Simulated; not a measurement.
Here is a crystal structure:

```cif
data_structure
_symmetry_space_group_name_H-M 'P 1'
_symmetry_Int_Tables_number 1
_cell_length_a 5.3532
_cell_length_b 5.3532
_cell_length_c 5.3532
_cell_angle_alpha 90.000
_cell_angle_beta 90.000
_cell_angle_gamma 90.000
_cell_volume 153.40
loop_
_atom_site_label
_atom_site_type_symbol
_atom_site_fract_x
_atom_site_fract_y
_atom_site_fract_z
_atom_site_occupancy
Pb1 Pb 0.00000 0.00000 0.00000 1
O1 O 0.25000 0.75000 0.75000 1
O2 O 0.25000 0.25000 0.75000 1
Pb2 Pb 0.00000 0.50000 0.50000 1
O3 O 0.25000 0.25000 0.25000 1
O4 O 0.25000 0.75000 0.25000 1
Pb3 Pb 0.50000 0.00000 0.50000 1
O5 O 0.75000 0.75000 0.25000 1
O6 O 0.75000 0.25000 0.25000 1
Pb4 Pb 0.50000 0.50000 0.00000 1
O7 O 0.75000 0.25000 0.75000 1
O8 O 0.75000 0.75000 0.75000 1
```

> Characterise the structure given above.

The stoichiometry is PbO$_{2}$. Its lattice is face-centred cubic, its space group Fm-3m (No. 225). In terms of structure types, this is fluorite (CaF₂ type). Content of the cell: 4 Pb, 8 O (Z = 4). Each Pb atom is coordinated by eight O in a cubic arrangement at 2.32 Å. The coordination shell of O holds four Pb in a tetrahedral arrangement at 2.32 Å. The bonds build a three-dimensional framework.

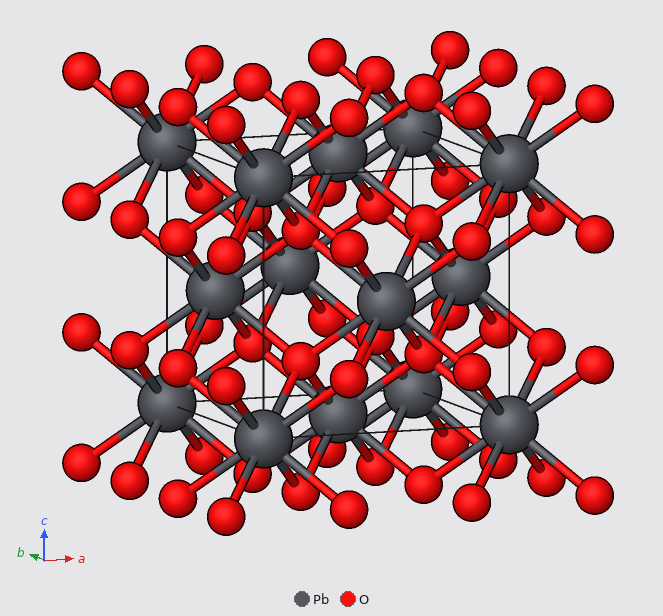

Ball-and-stick representation of a periodic structure, projected slightly off an axis. The wireframe shows the conventional unit cell. Outside the box, the atoms bonded to those within are drawn. Colours: lead dark grey, oxygen red.

The initial geometry was a structure based on an entry of the Crystallography Open Database. The cell was then strained or its atoms displaced on purpose. A calculation with the program used it as input.

At this level of theory the cell isn't at rest (compressed, at 4 GPa), so its distances can differ from those at equilibrium, the more so the softer the solid.

Run time: the PBE single point behind this (3 atoms in its input) took 2.9 s (wall time) on one thread of Intel Xeon Platinum 8488C (Sapphire Rapids). Command: `dft run input.yaml --threads 1 --pin off --max-ram 2560MiB --backend cpu --events-out ev --progress --plain --runs-dir out`. The host was shared, and the program was a development build.
